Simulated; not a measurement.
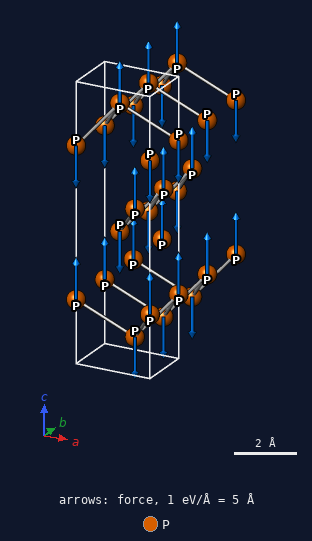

Starting geometry of crystalline P (set up in R-3m) with the computed forces as blue arrows. The picture is a ball-and-stick view of the conventional cell (3 times the calculation's cell), repeated 1 × 3 × 1 with one cell outlined, seen slightly off an axis. Lengths and directions refer to the drawn axes.

Method: DFT PBE+D3(BJ), scalar-relativistic, plane waves, PAW.

Input
```yaml
crystal:
  lattice:
    - [1.725725178, 0.9963478961, 3.1296800121]
    - [-1.725725178, 0.9963478961, 3.1296800121]
    - [0.0, -1.9926957921, 3.1296800121]
  atoms:
    - { symbol: P, position: [0.22708025, 0.22708025, 0.22708025] }
    - { symbol: P, position: [0.77291975, 0.77291975, 0.77291975] }
basis:
  ecutwfc: 420
kpoints:
  mp_grid: { grid: [15, 15, 15] }
hamiltonian:
  xc: pbe
  dispersion: d3bj
scf:
  occupations: { method: gaussian, width: 0.1 }
output:
  forces: true
  stress: true
  eigenvalues: true
  write_density: true
  write_potential: true
  elf: true
  volumetric_format: npy
relax:
  adjacent_minimum: "off"
  f_tol: 0.005
  max_steps: 80
  cell: { stress_tol: 0.05 }
```

Command:
```bash
dft run input.yaml --threads 1 --pin off --max-ram 2560MiB --backend cpu --events-out ev --progress --plain --runs-dir out
```

Is this structure relaxed? If not, where do the atoms go?

It isn't relaxed: the largest force vector, on P atoms, is 0.29 eV/Å. The atoms end up moving mostly along the starting forces (cosine between the two patterns 1.00). After 5 accepted moves (6 points after the start) the energy has fallen by 24.8 meV per atom. The largest force component goes from 0.29 to 0.00077 eV/Å. The pressure goes from −2.64 to −0.01 GPa. The SCF was repeated once at an unchanged geometry on a basis and grid sized afresh for the cell, which shifted the energy by 0.1 meV per atom at most. The largest moves relative to the cell, 0.061 Å, are those of P1 and P2. P1 goes along +c. The drawn cell changes as follows: a = b 3.451 → 3.427 Å (−0.7 %), c 9.389 → 8.735 Å (−7.0 %); the volume changes by −8.3 %. Some distances before and after: P1–P2 2.293 → 2.302 Å. The space group stays R-3m (No. 166). The run took 43 s on 1 thread of Intel(R) Xeon(R) Platinum 8488C (Sapphire Rapids), with other jobs on the host, peak memory 0.52 GiB.
